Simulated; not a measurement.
# Run report: HgTe, field-gradient calculation

System: HgTe (F-43m, 2 atoms in the cell).
Method: DFT, LDA, PAW with the program's default frozen-core files, scalar-relativistic, no spin polarisation.

The structure derives from an entry of the Crystallography Open Database. Its volume is 1.02 times that of the source entry. It belongs to a series of runs on one base structure; here: volume scaled by 1.02, PAW files. Figures and captions count atoms from 1; the log counts them from 0 in places.

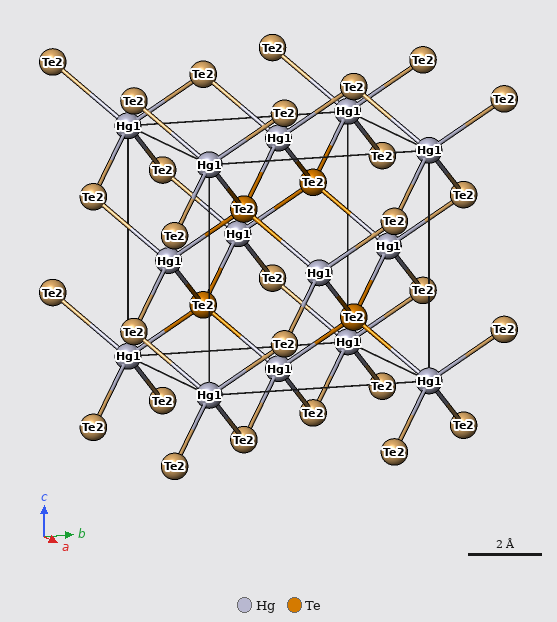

The structure as given in the input (ball-and-stick view of the cell 4 times as large as that of the calculation, set on its symmetry axes, seen slightly off an axis; neighbours outside the cell are drawn fainter; atoms are numbered from 1 in the order of the input). Near neighbours in the crystal (not all of them lie inside the picture): Hg has 4 Te at 2.81 Å; Te has 4 Hg at 2.81 Å.

Results in brief

```tsv
quantity	value
outcome	converged
space group (tolerance 0.01 Å)	F-43m (216)
electrons treated	36
free energy	−20349.8824 eV
Fermi energy	8.242 eV
pressure	−1.13 GPa
field gradient V_zz (10²¹ V/m²)	zero at all sites
largest force (length of the vector)	under 0.001 eV/Å
hardware	1 thread of Arm Neoverse V2, 128 GiB of memory available, shared host
wall time	12 s
peak memory	0.45 GiB
```

Notes

Warnings of the run: the field gradients leave out spin–orbit coupling. Spin–orbit coupling is left out, which matters for Hg.

Input
```yaml
crystal:
  lattice:
    - [0.0, 3.2448483043, 3.2448483043]
    - [3.2448483043, 0.0, 3.2448483043]
    - [3.2448483043, 3.2448483043, 0.0]
  atoms:
    - { symbol: Hg, position: [0.0, 0.0, 0.0] }
    - { symbol: Te, position: [0.75, 0.75, 0.75] }
kpoints:
  mp_grid: { grid: [11, 11, 11] }
scf:
  occupations: { method: fermi_dirac, width: 0.03 }
hamiltonian:
  xc: lda
  pseudopotentials: { kind: paw }
output:
  forces: true
  stress: true
  eigenvalues: true
  efg: { contact_densities: true }
  write_density: true
  write_potential: true
  elf: true
  volumetric_format: npy
```

Launch command:
```bash
dft run input.yaml --threads 1 --pin off --max-ram 3072MiB --backend cpu --events-out ev --progress --plain --runs-dir out
```

The program's output
```
Te, Hg: output.efg is read without spin–orbit coupling, which moves field gradients at and beside such atoms by some per cent and up to a factor of two; PAW files take it under magnetization.noncollinear and magnetization.spin_orbit
Engine: dft, aarch64-unknown-linux-gnu
Pseudopotentials: kind: paw
Pseudopotential: Hg, paw, valence charge 20, recommended cutoff 420 eV (normal), Hg.paw
Pseudopotential: Te, paw, valence charge 16, recommended cutoff 420 eV (normal), Te.paw
Functional definition: SPW92
  exchange = slater_x
  correlation = pw_c
Crystal: 2 atoms, lattice volume = 68.330 Å³
Basis set: ecut = 420 eV, 1363 PW (Γ)
Bands: 22, of which v1, the nominal top of the filled ones, is band 18 counted from 1 (17 counted from 0)
Symmetry: 24 space group operations
Space group: F-43m (ITA 216), of the structure as read, at distance tolerance 4.1e-5 Å
k-points: 56 of 1331 (time reversal used)
Non-local potential: Hg, projectors of the file, l = 0: 3, l = 1: 2, l = 2: 2, l = 3: 1
Non-local potential: Te, projectors of the file, l = 0: 2, l = 1: 2, l = 2: 2, l = 3: 2
PAW form: soft (Blöchl's): semilocal exchange-correlation on the pseudo side does not see the compensation charge
PAW frozen core: Hg, regenerated for the run's functional, and the local potential with it (the file was generated under x = pbe(κ = 0.804, μ = 0.2195149727645171), c = pbe(β = 0.06672455060314922))
PAW frozen core: Te, regenerated for the run's functional, and the local potential with it (the file was generated under x = pbe(κ = 0.804, μ = 0.2195149727645171), c = pbe(β = 0.06672455060314922))
PAW one-centre angular grid: Hg, 590 points (default); XC on 64 Gauss nodes
PAW one-centre angular grid: Te, 590 points (default); XC on 64 Gauss nodes
Initial density: superposition of atomic densities (neutral atoms: chi_scale 0, normalization atom), corrected by the library's trained network
Initial wavefunctions: pseudopotential atomic-orbital guess
Functional: x = slater, c = lda
SCF iter   1: F=—  HF=-20349.885559 eV  |F-HF|=—  |Δ(HF+E_count)|=         —  Δρ=4.48e-3  dr2=9.67e-3  ethr=1.77e-3  ⟨swp⟩=6.1  Hψ=5860  notcnv=0
preconditioner: auto → none  [insulator: Δε(μ)=0.387 eV  Ē_g=10.437 eV  σ=0.030 eV  W_gap=0.75  n_scr=14 (ndim 8)  ℏωp=19.1 eV  f_vac=0.187  D(μ)=0.04/eV (n_scr^D=0)  ε∞_Penn≈4.3]
SCF iter   2: F=—  HF=-20349.882357 eV  |F-HF|=—  |Δ(HF+E_count)|=   3.20e-3  Δρ=1.86e-3  dr2=8.44e-4  ethr=2.69e-5  ⟨swp⟩=2.1  Hψ=2686  notcnv=0
SCF iter   3: F=—  HF=-20349.882384 eV  |F-HF|=—  |Δ(HF+E_count)|=   2.68e-5  Δρ=7.05e-4  dr2=1.34e-4  ethr=2.35e-6  ⟨swp⟩=1.0  Hψ=1232  notcnv=0
SCF iter   4: F=—  HF=-20349.882394 eV  |F-HF|=—  |Δ(HF+E_count)|=   1.05e-5  Δρ=1.35e-4  dr2=1.66e-5  ethr=3.73e-7  ⟨swp⟩=2.9  Hψ=2204  notcnv=0
SCF iter   5: F=—  HF=-20349.882389 eV  |F-HF|=—  |Δ(HF+E_count)|=   4.91e-6  Δρ=1.98e-5  dr2=2.27e-7  ethr=4.60e-8  ⟨swp⟩=2.0  Hψ=1681  notcnv=0
SCF iter   6: F=-20349.882389 eV  HF=-20349.882389 eV  |F-HF|=1.09e-8  |Δ(HF+E_count)|=   3.00e-8  Δρ=5.54e-6  dr2=1.66e-8  ethr=2.78e-10  ⟨swp⟩=10.0  Hψ=8560  notcnv=0
SCF 1 converged in 6 iterations: F = -20349.882389 eV  dr2 = 1.66e-8
  greatest PAW one-centre occupation: 1.000 electrons in one spin orbital (limit 2), on the Hg atom at site 0 (counted from 0), in its partial waves of l = 0
```

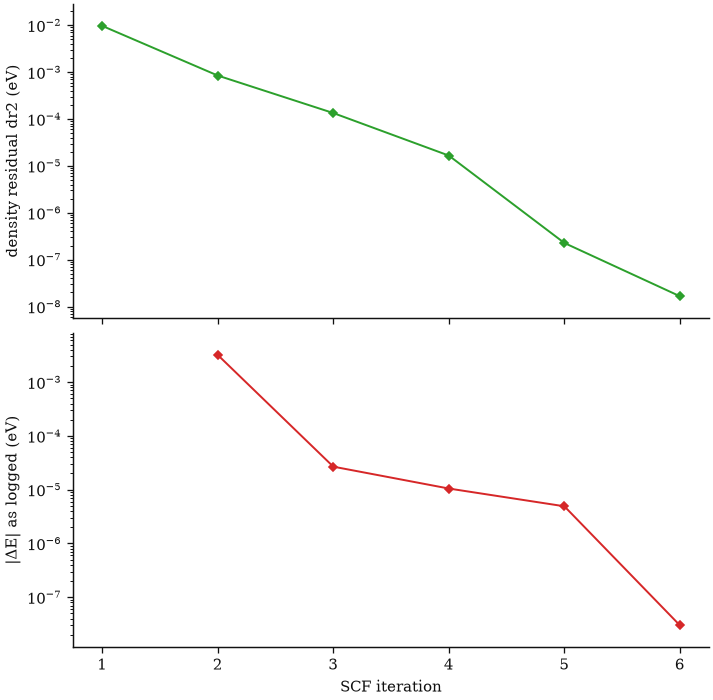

Convergence of the self-consistent field: density residual dr2 and size of the energy change against the SCF iteration. The residual falls at every step.

```
SCF converged after 6 iterations
Free energy (F): -20349.882389 eV
Harris-Foulkes:  -20349.882389 eV  (|F-HF|=1.09e-8)
Internal energy: -20349.882246 eV  (E = F + TS)
E sigma→0 (E₀):  -20349.882318 eV
Entropy (-TS):   -0.000143 eV (-0.071 meV/atom)
Fermi energy:    8.241684 eV
--- Per-component energies (eV) ---
  E_band       = -788.616519
  E_kinetic    = 785.452926
  E_local      = -4843.332289  (includes V_loc(G=0)·N_el)
  E_nonlocal   = -224.433247
  E_hartree    = 2344.875759
  E_xc         = -342.407834
  E_vxc        = -366.374538  (∫ρ·V_xc dr)
  E_paw        = -14165.113891  (= ΣΔE_a)
  E_vpaw       = -829.690352  (= ΣTr[D̂ρ^β])
  E_aug_tail   = 0.000694  (compensation charges beyond the density's cutoff)
  E_ewald      = -3906.179119
  E_core_change = 1.254754  (= ΣΔE_core)
  E_smearing   = -0.000143  (= −TS)
  E_closure    = 0.000000  (closes the sum)
  Σ components = -20349.882389   (vs F -20349.882389, Δ=0.00e0)
--- Forces (eV/Å), atoms counted from 1 ---
  atom   1  Hg    -0.00000000    -0.00000000     0.00000000
  atom   2  Te     0.00000000    -0.00000000     0.00000000
  max |Σ_I F_I| component: 9.48e-17 eV/Å
--- Stress (GPa, compression-positive) ---
       -1.134653      -0.000000      -0.000000
       -0.000000      -1.134653       0.000000
       -0.000000       0.000000      -1.134653
  P = ⅓ Tr σ = -1.1347 GPa (-11.347 kbar)
--- PAW observables at the nuclei: V_zz in 10²¹ V/m², potentials from the cell's mean, atoms counted from 1 ---
  atom   1  Hg V_zz =    +0.000000   η = 0.0000   by run symmetry: forbidden
            electrostatic potential = -16788.479862 V   contact ρ = 14075393.796067 e/Å³
  atom   2  Te V_zz =    -0.000000   η = 0.0000   by run symmetry: forbidden
            electrostatic potential = -8647.249946 V   contact ρ = 1462961.301246 e/Å³
--- Band table (eV; the first three rows and the last of 56) ---
  k-point 0: bands = ["-106.8184", "-55.1200", "-55.1200", "-55.1200", "-28.4226", "-28.4226", "-28.4226", "-28.4140", "-28.4140", "-3.7831", "0.9403", "0.9403", "0.9403", "1.4603", "1.4603", "7.2556", "8.2076", "8.2076", "8.2076", "12.4179", "12.4179", "12.4179"]
  k-point 1: bands = ["-106.8184", "-55.1200", "-55.1200", "-55.1200", "-28.4226", "-28.4225", "-28.4225", "-28.4140", "-28.4140", "-3.7425", "0.9518", "0.9518", "0.9536", "1.4590", "1.4590", "6.6281", "8.1125", "8.1125", "8.6050", "12.2812", "12.5461", "12.5461"]
  k-point 2: bands = ["-106.8184", "-55.1200", "-55.1200", "-55.1200", "-28.4227", "-28.4225", "-28.4225", "-28.4139", "-28.4139", "-3.6305", "0.9815", "0.9815", "1.0057", "1.4573", "1.4573", "5.5971", "7.8792", "7.8792", "8.9231", "12.4481", "12.8379", "12.8379"]
  k-point 55: bands = ["-106.8184", "-55.1201", "-55.1201", "-55.1200", "-28.4229", "-28.4226", "-28.4221", "-28.4139", "-28.4137", "-3.0356", "1.1521", "1.1995", "1.3978", "1.4362", "2.0162", "2.7346", "5.4459", "5.9001", "11.1119", "12.5933", "13.5405", "14.4791"]
```

File rho_z.tsv
```
# z_ang	rho[e/angstrom^3]
# format = dft-planar-average/11
# lattice	0.000000000	3.244848304	3.244848304
# lattice	3.244848304	0.000000000	3.244848304
# lattice	3.244848304	3.244848304	0.000000000
# sites	2
# site	80	0.000000000	0.000000000	0.000000000
# site	52	4.867272456	4.867272456	4.867272456
0.000000	1.110573e0
0.143403	1.044994e0
0.286807	9.146843e-1
0.430210	7.446763e-1
0.573614	5.635819e-1
0.717017	3.973451e-1
0.860420	2.640445e-1
1.003824	1.723398e-1
1.147227	1.187616e-1
1.290631	8.983395e-2
1.434034	7.408971e-2
1.577437	6.698153e-2
1.720841	6.639376e-2
1.864244	7.100797e-2
2.007647	8.063819e-2
2.151051	9.562531e-2
2.294454	1.161361e-1
2.437858	1.445446e-1
2.581261	1.916178e-1
2.724664	2.743540e-1
2.868068	4.009844e-1
3.011471	5.600094e-1
3.154875	7.230332e-1
3.298278	8.547320e-1
3.441681	9.285444e-1
3.585085	9.434565e-1
3.728488	9.239829e-1
3.871892	9.042640e-1
4.015295	9.134806e-1
4.158698	9.634673e-1
4.302102	1.039099e0
4.445505	1.102014e0
```

File v_z.tsv
```
# z_ang	v_es[eV]	v_tot[eV]
# format = dft-planar-average/11
# xc	lda
# density_cutoff_ev	1680
# datasets	Hg=:simpson_from_first_knot:soft:shift=-2330627	Te=:simpson_from_first_knot:soft:shift=-2850044
# lattice	0.000000000	3.244848304	3.244848304
# lattice	3.244848304	0.000000000	3.244848304
# lattice	3.244848304	3.244848304	0.000000000
# sites	2
# site	80	0.000000000	0.000000000	0.000000000
# site	52	4.867272456	4.867272456	4.867272456
0.000000	1.459026e0	-9.993781e0
0.143403	2.404916e0	-8.679315e0
0.286807	3.339420e0	-7.277609e0
0.430210	4.316883e0	-5.747765e0
0.573614	5.443108e0	-4.005715e0
0.717017	6.724529e0	-2.075916e0
0.860420	8.098095e0	-5.749690e-2
1.003824	9.410732e0	1.858904e0
1.147227	1.047436e1	3.448304e0
1.290631	1.117675e1	4.566521e0
1.434034	1.157623e1	5.251156e0
1.577437	1.177499e1	5.597836e0
1.720841	1.180801e1	5.646313e0
1.864244	1.167470e1	5.407855e0
2.007647	1.136145e1	4.884759e0
2.151051	1.078547e1	4.011191e0
2.294454	9.917757e0	2.774351e0
2.437858	8.968591e0	1.398021e0
2.581261	8.226792e0	1.798545e-1
2.724664	7.874188e0	-6.875847e-1
2.868068	7.928430e0	-1.163513e0
3.011471	8.269002e0	-1.336998e0
3.154875	8.662900e0	-1.417362e0
3.298278	8.800169e0	-1.708998e0
3.441681	8.341436e0	-2.558406e0
3.585085	7.132542e0	-4.120149e0
3.728488	5.366433e0	-6.183926e0
3.871892	3.456608e0	-8.313443e0
4.015295	1.823836e0	-1.007473e1
4.158698	7.611932e-1	-1.117180e1
4.302102	3.962206e-1	-1.147713e1
4.445505	6.935195e-1	-1.102202e1
```

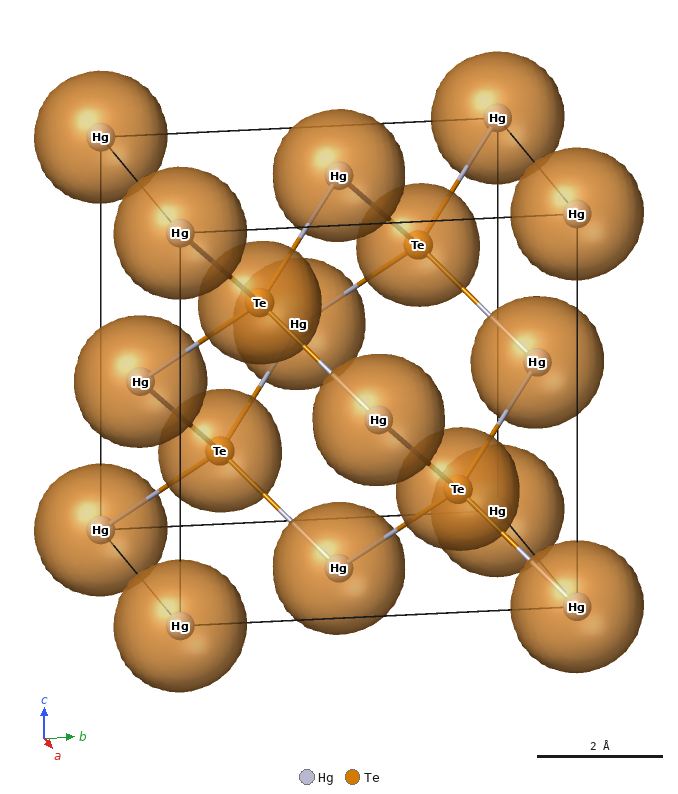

Isosurface of the valence charge density (pseudo) at 0.6 e/Å³ (orange), seen slightly off an axis. Sticks mark near contacts. The outline is the cell set on symmetry axes. At this value the density breaks into separate islands; it holds about 80 % of the electrons treated as valence (semicore included). It is pinched off along the Hg–Te (2.81 Å) contacts. On the grid the lowest density along these lines, outside the cores, is 0.37 e/Å³ (Hg–Te, 2.81 Å). The plotted fields are those of the smooth pseudo-waves, so they aren't physical inside the PAW spheres.

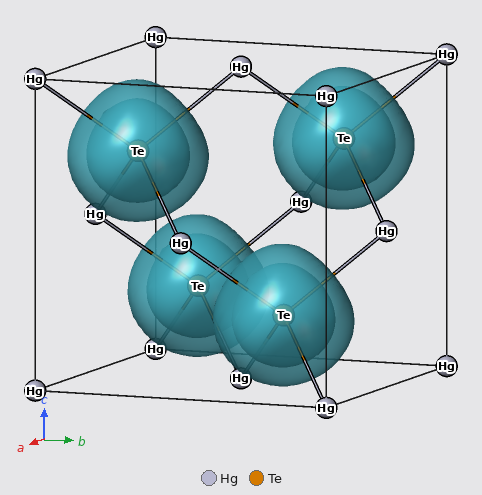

Isosurface of the ELF at 0.55 (cyan), seen slightly off an axis. Only the valence region is drawn (cores and ρ < 0.01 e/Å³ removed). Sticks mark near contacts. The outline is the cell set on symmetry axes. Values along some short contacts: Hg–Te (2.81 Å): the ELF peaks at about 0.60 in the valence shell of Te, 1.2 Å from its nucleus, and drops to about 0.25 between the two atoms.
